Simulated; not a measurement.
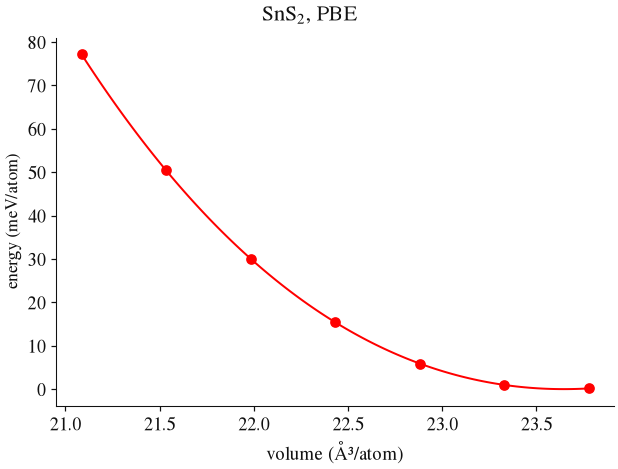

The picture above shows the energy against volume for SnS₂, space group P-3m1 (No. 164).

Starting cell:
```cif
data_structure
_symmetry_space_group_name_H-M 'P 1'
_symmetry_Int_Tables_number 1
_cell_length_a 3.6390
_cell_length_b 3.6390
_cell_length_c 5.8680
_cell_angle_alpha 90.000
_cell_angle_beta 90.000
_cell_angle_gamma 120.000
_cell_volume 67.30
loop_
_atom_site_label
_atom_site_type_symbol
_atom_site_fract_x
_atom_site_fract_y
_atom_site_fract_z
_atom_site_occupancy
Sn1 Sn 0.00000 0.00000 0.00000 1
S1 S 0.66667 0.33333 0.75000 1
S2 S 0.33333 0.66667 0.25000 1
```

Calculation: all-electron LAPW DFT, no spin polarisation; energies at scaled volumes of the given cell, shape and fractions fixed, counted from the fit's minimum, third-order Birch-Murnaghan fit. Level: PBE.

| setting | value |
| --- | --- |
| k mesh | 8×8×5 |
| occupations | Fermi–Dirac |
| smearing width | 0.05 eV |
| potentials | all electron LAPW, scalar relativistic |
| program settings | basis error eV/atom 0.001 |

From this curve and the settings, what does the calculation give for the pressure at the same points?

The pressure falls from 10.78 GPa at volume 21.09 Å³/atom to −0.39 GPa at 23.78 Å³/atom, and changes sign near 23.65 Å³/atom.

```
volume (Å³/atom)  pressure (GPa)
           21.09           10.78
           21.53            8.37
           21.98            6.22
           22.43            4.28
           22.88            2.55
           23.33            1.00
           23.78           -0.39
```

Keep in mind: shape and atomic fractions are frozen while scaling, which makes layered, chain and framework solids too stiff.

Time and hardware: the PBE equation of state behind this (3 atoms in its input) took 56 s (wall time) on 2 threads of Arm Neoverse V2. The host was shared with other jobs. The program was a development build.
